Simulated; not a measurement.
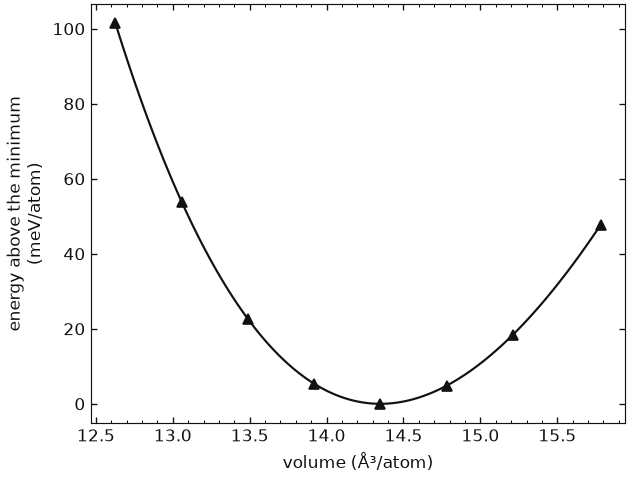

The plot gives the computed energy above the minimum against volume for TiSi₂, space group Cmcm (No. 63).

Starting cell:
```
Ti Si
1.0
     1.77380   -6.78034    0.00000
     1.77380    6.78034    0.00000
     0.00000    0.00000    3.57922
Ti Si
2 4
Direct
  0.89682 0.10318 0.75000
  0.10318 0.89682 0.25000
  0.55915 0.44085 0.75000
  0.44085 0.55915 0.25000
  0.24983 0.75017 0.75000
  0.75017 0.24983 0.25000
```

Calculation: third-order Birch-Murnaghan fit to density functional energies at scaled volumes of the given relaxed cell, shape and atoms relaxed at each volume (as far as symmetry leaves them free); energies count from the fitted minimum; plane waves with PAW datasets, Γ-centred k mesh. Level: PBE, no spin polarisation.

- wave cutoff: 420 eV
- k mesh: 10×10×10
- occupations: Gaussian
- smearing width: 0.1 eV

From this curve and the settings, what does the calculation give for the pressure at the same points?

The pressure falls from 21.14 GPa at volume 12.627 Å³/atom to −9.81 GPa at 15.784 Å³/atom, and changes sign near 14.35 Å³/atom.

```
volume (Å³/atom)  pressure (GPa)
          12.627           21.14
          13.058           14.51
          13.488            8.88
          13.919            4.09
          14.349            0.00
          14.780           -3.50
          15.210           -6.50
          15.784           -9.81
```

Wall-clock times with 6 atoms in the input, where recorded: PBE fixed-volume relaxation (7 runs), 1.8 to 2.8 min each; PBE cell relaxation, 2.4 min. They ran on one thread of Arm Neoverse V1. Launch command: `dft run input.yaml --threads 1 --pin off --max-ram 2560MiB --backend cpu --events-out ev --progress --plain --runs-dir out`. This isn't a like-for-like benchmark. The hosts were shared, so the times are rough. The program was a development build.
